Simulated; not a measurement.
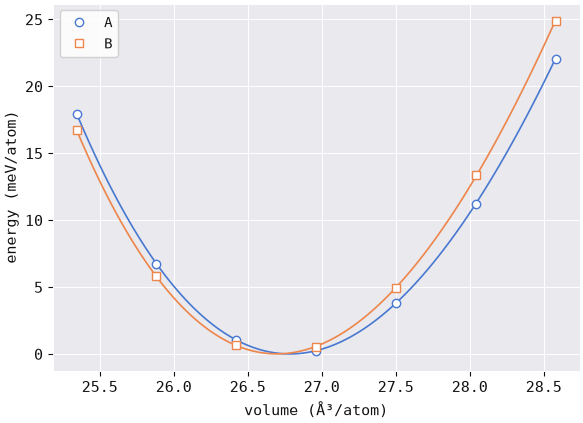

The figure compares two calculations of the energy against volume, each curve from its own zero. The first is for Sb, space group I4/mmm (No. 139).

The cell holds 1 atom.

How it was computed, with an electronic-structure code: plane-wave DFT, no spin polarisation; energies at scaled volumes of the given cell, shape and fractions fixed, counted from the fit's minimum, third-order Birch-Murnaghan fit. Level: HSE06.

k mesh 8×8×8; occupations Fermi–Dirac; smearing width 0.05 eV; potentials built-in PAW; wave cutoff 420 eV; density cutoff 1680 eV.

In the second, the level changes from HSE06 to PBE0.

> Which of A and B is the second calculation, and what did the change do?

B. The equilibrium volume hardly changes (26.78 and 26.70 Å³/atom) and the bulk modulus rises from 66.7 to 69.8 GPa (+4.6 %).

For both, limits of the calculation: the atomic fractions, and in a volume scan the shape, are frozen while scaling, which makes layered, chain and framework solids too stiff.

V0 and the bulk modulus come from third-order Birch–Murnaghan fits.

Run times: 16 timed runs behind this took 19 s to 3.2 min of wall time each (median 26 s), on 2 threads of AMD EPYC 7R13 (Zen 3), plus one NVIDIA H100 GPU for 14 of the runs. The hosts were shared, so the times are rough. The program was a development build.
